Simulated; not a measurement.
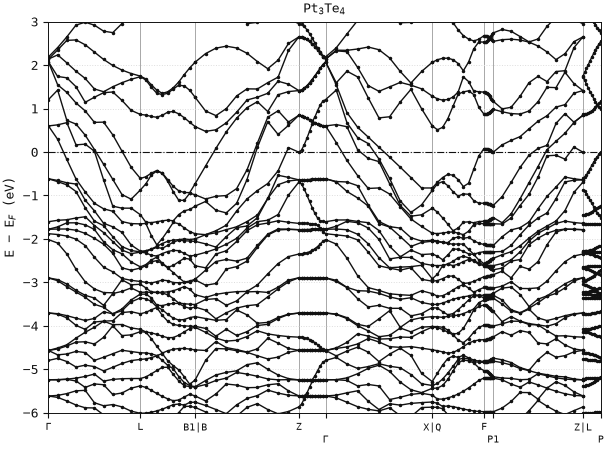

Band structure of Pt3Te4, space group R-3m (No. 166), 7 atoms in the primitive cell (a = 3.988 Å, c = 35.390 Å (hexagonal axes)). PBEsol, built-in PAW, no spin polarisation, no spin-orbit coupling, 8×8×8 k mesh, 420 eV cutoff, Fermi-Dirac smearing of 0.05 eV. Energies are counted from the Fermi level.

A metal: bands cross the Fermi level along this path. At L the nearest levels lie 0.61 eV below and 0.86 eV above the Fermi level.

Spin-orbit coupling is left out, which matters for Pt and Te. The PAW data sets were made with another functional. Bands are joined in order of energy, so crossings between the computed points show as kinks or gaps. In reduced coordinates of the cell that was run, L is (0.5, 0, 0), B1 is (0.5, 0.173, −0.173), B is (0.827, 0.5, 0.173), Z is (0.5, 0.5, 0.5), X is (0.337, 0, −0.337), Q is (0.663, 0.337, 0), F is (0.5, 0.5, 0), P1 is (0.663, 0.663, 0.173) and P is (0.827, 0.337, 0.337).

The PBEsol band structure behind this (7 atoms in its input) took 13 s on 4 threads of Intel Xeon 6975P-C (Granite Rapids), with a peak memory of 0.97 GiB. The host was shared, so the time is rough. The program was a development build.
